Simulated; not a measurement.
**AgCl: 9 runs along one coordinate**

System: AgCl (I4/mmm, 2 atoms in the cell).
Method: DFT LDA, scalar-relativistic, plane waves, PAW, no spin polarisation.

The 9 runs differ only in the geometry, by a strain of the cell at fixed fractional positions. Against run 5, the strain is εyy = η. The structure derives from an entry of the Crystallography Open Database.

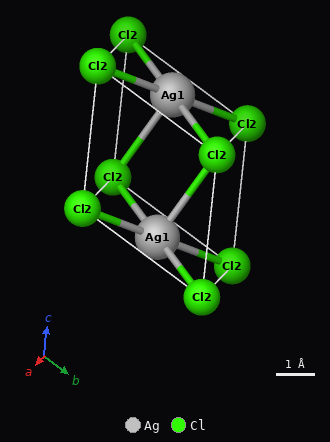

Figure 1. The structure of run 5 (ball-and-stick view of the reduced cell, seen slightly off an axis; atoms are numbered from 1 in the order of the input).

**Input of run 5**
```yaml
crystal:
  lattice:
    - [0.0, 2.8008815, 2.77315]
    - [2.77315, 0.0, 2.77315]
    - [2.77315, 2.8008815, 0.0]
  atoms:
    - { symbol: Ag, position: [0.5, 0.5, 0.5] }
    - { symbol: Cl, position: [0.0, 0.0, 0.0] }
basis:
  ecutwfc: 420
kpoints:
  mp_grid: { grid: [8, 8, 8] }
hamiltonian:
  xc: lda
scf:
  occupations: { method: gaussian, width: 0.05 }
output:
  forces: true
  stress: true
  eigenvalues: true
```

Command:
```bash
dft run input.yaml --threads 1 --pin off --max-ram 1228MiB --backend cpu --events-out ev --progress --plain --runs-dir out
```

Lattice vectors (Å) and fractional positions of run 5:
```
   0.000000    2.800882    2.773150
   2.773150    0.000000    2.773150
   2.773150    2.800882    0.000000
Ag  0.500000  0.500000  0.500000
Cl  0.000000  0.000000  0.000000
```

Run 6 differs from it as follows:
```diff
-    - [0.0, 2.8008815, 2.77315]
+    - [0.0, 2.828613, 2.77315]
-    - [2.77315, 2.8008815, 0.0]
+    - [2.77315, 2.828613, 0.0]
```

**Results, with one run withheld**

| run | strain parameter η (%) | free energy per atom, from the lowest run given (meV) | pressure (GPa) | gap on the mesh (eV) |
| --- | --- | --- | --- | --- |
| 1 | −4.9505 | 0.00 | −3.63 | 0.50 |
| 2 | −3.9604 | 4.70 | −4.20 | 0.53 |
| 3 | −2.9703 | 10.35 | −4.71 | 0.55 |
| 4 | −1.9802 | 16.80 | −5.17 | 0.58 |
| 5 | 0.0000 | 31.61 | −5.93 | 0.59 |
| 6 | 0.9901 | ? | ? | ? |
| 7 | 1.9802 | 48.23 | −6.53 | 0.54 |
| 8 | 2.4752 | 52.59 | −6.66 | 0.53 |
| 9 | 2.9703 | 57.00 | −6.78 | 0.52 |

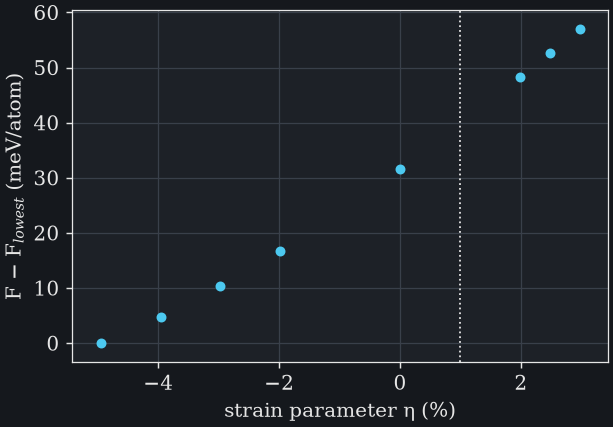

Figure 2. Free energy per atom of the runs given; the dotted line marks run 6.

Fit the runs given and predict run 6.

A cubic polynomial in the coordinate, fitted to the 8 runs given, misses them by at most 0.02 meV per atom. With x = η + 0.8045, it reads F = 25.309 + 7.6043 x + 0.28129 x² − 0.019261 x³ (meV per atom). At run 6 it gives 39.75 meV per atom, and the run itself gives 39.74. The fit has no minimum inside this range. The gap on the mesh lies between 0.50 eV (run 1) and 0.59 eV (run 5); run 6 has 0.56 eV. These are gaps of this functional on this mesh, which can miss the band edges; they aren't the measured gap.

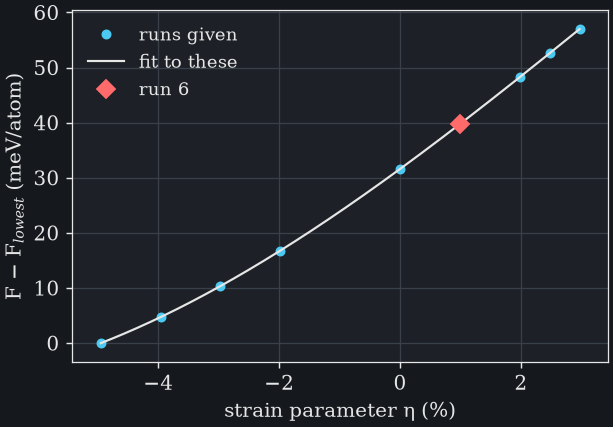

Figure 3. The fit and the withheld run.

**Output, shortened to warnings, some set-up lines, iterations and results (run 6)**
```
Basis set: ecut = 420 eV, 869 PW (Γ)
Symmetry: 16 space group operations
k-points: 59 of 512
Initial density: superposition of atomic densities (neutral atoms: chi_scale 0, normalization atom), corrected by the library's trained network
[...]
SCF iter   1: F=—  HF=-8502.829952 eV  |F-HF|=—  |Δ(HF+E_count)|=         —  Δρ=1.13e-2  dr2=5.22e-2  ethr=1.77e-3  ⟨swp⟩=5.7  Hψ=4699  notcnv=0
SCF iter   2: F=—  HF=-8502.814745 eV  |F-HF|=—  |Δ(HF+E_count)|=   1.52e-2  Δρ=4.52e-3  dr2=4.24e-3  ethr=2.01e-4  ⟨swp⟩=2.2  Hψ=2190  notcnv=0
SCF iter   3: F=—  HF=-8502.813399 eV  |F-HF|=—  |Δ(HF+E_count)|=   1.35e-3  Δρ=1.88e-3  dr2=7.75e-4  ethr=1.63e-5  ⟨swp⟩=2.1  Hψ=1719  notcnv=0
SCF iter   4: F=—  HF=-8502.813196 eV  |F-HF|=—  |Δ(HF+E_count)|=   2.03e-4  Δρ=7.31e-4  dr2=1.90e-4  ethr=2.98e-6  ⟨swp⟩=2.0  Hψ=1429  notcnv=0
SCF iter   5: F=—  HF=-8502.813136 eV  |F-HF|=—  |Δ(HF+E_count)|=   6.09e-5  Δρ=8.34e-5  dr2=2.33e-6  ethr=7.32e-7  ⟨swp⟩=2.5  Hψ=1362  notcnv=0
SCF iter   6: F=—  HF=-8502.813136 eV  |F-HF|=—  |Δ(HF+E_count)|=   2.30e-7  Δρ=7.95e-6  dr2=1.51e-8  ethr=3.85e-10  ⟨swp⟩=3.5  Hψ=4667  notcnv=0
SCF iter   7: F=-8502.813136 eV  HF=-8502.813136 eV  |F-HF|=1.46e-11  |Δ(HF+E_count)|=   2.11e-9  Δρ=4.78e-7  dr2=5.63e-11  ethr=5.82e-11  ⟨swp⟩=1.1  Hψ=2788  notcnv=0
SCF 1 converged in 7 iterations: F = -8502.813136 eV  dr2 = 5.63e-11
SCF converged after 7 iterations
Free energy (F): -8502.813136 eV
Harris-Foulkes:  -8502.813136 eV  (|F-HF|=1.46e-11)
Internal energy: -8502.813136 eV  (E = F + TS)
E sigma→0 (E₀):  -8502.813136 eV
Fermi energy:    7.802990 eV
--- Per-component energies (eV) ---
  E_band       = -373.502423
  E_kinetic    = 687.592324
  E_local      = -3244.646343  (includes V_loc(G=0)·N_el)
  E_nonlocal   = 120.796233
  E_hartree    = 1415.736532
  E_xc         = -286.610042
  E_vxc        = -352.160617  (∫ρ·V_xc dr)
  E_paw        = -4398.886616  (= ΣΔE_a)
  E_vpaw       = -416.557380  (= ΣTr[D̂ρ^β])
  E_aug_tail   = 0.000361  (compensation charges beyond the density's cutoff)
  E_ewald      = -2797.710885
  E_core_change = 0.915299  (= ΣΔE_core)
  E_smearing   = -0.000000  (= −TS)
  E_closure    = -0.000000  (closes the sum)
  Σ components = -8502.813136   (vs F -8502.813136, Δ=0.00e0)
--- Forces (eV/Å), atoms counted from 1 ---
  atom   1  Ag     0.00000000     0.00000000     0.00000000
  atom   2  Cl    -0.00000000     0.00000000    -0.00000000
  max |Σ_I F_I| component: 9.96e-29 eV/Å
--- Stress (GPa, compression-positive) ---
       -6.249006       0.000000       0.000000
        0.000000      -6.255050       0.000000
        0.000000       0.000000      -6.249006
  P = ⅓ Tr σ = -6.2510 GPa (-62.510 kbar)
```

Time and hardware: 9 timed runs behind this (LDA single point; inputs of 2 atoms) took 2.6 to 4.3 s of wall time each (median 2.8 s), on one thread (processor not recorded). The program was a development build.
